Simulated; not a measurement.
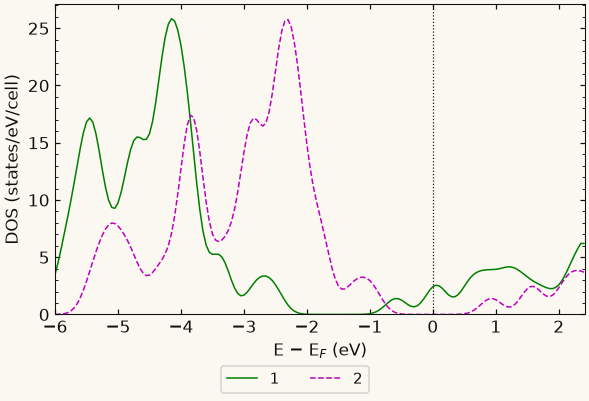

Densities of states of two runs on Cs$_{2}$AgBiBr$_{6}$, space group Fm-3m (No. 225), 10 atoms in the cell, each from its own Fermi level, built from the levels of each run's k mesh with Gaussians 0.4 eV wide, which blur the band edges.

Base run: DFT with PBE, PAW plane waves, no spin polarisation, 3×3×3 k mesh, 420 eV cutoff, Fermi-Dirac smearing of 0.1 eV.

The second run changes hamiltonian.dispersion from the default to d4, scf.lower_state_search from the default to standard and total_charge from the default to -1.

Which curve is the changed run?

Curve 1. The base run has a gap of 1.91 eV on its mesh; the changed run has no gap on its mesh. The added electron puts the Fermi level into the conduction band.

On the base run: Spin-orbit coupling is left out, which matters for Bi.

Timing: of two timed runs behind this (inputs of 10 atoms), the shorter took 7.1 s of wall time and the longer 8.6 s, on one thread (processor not recorded). The program was a development build.
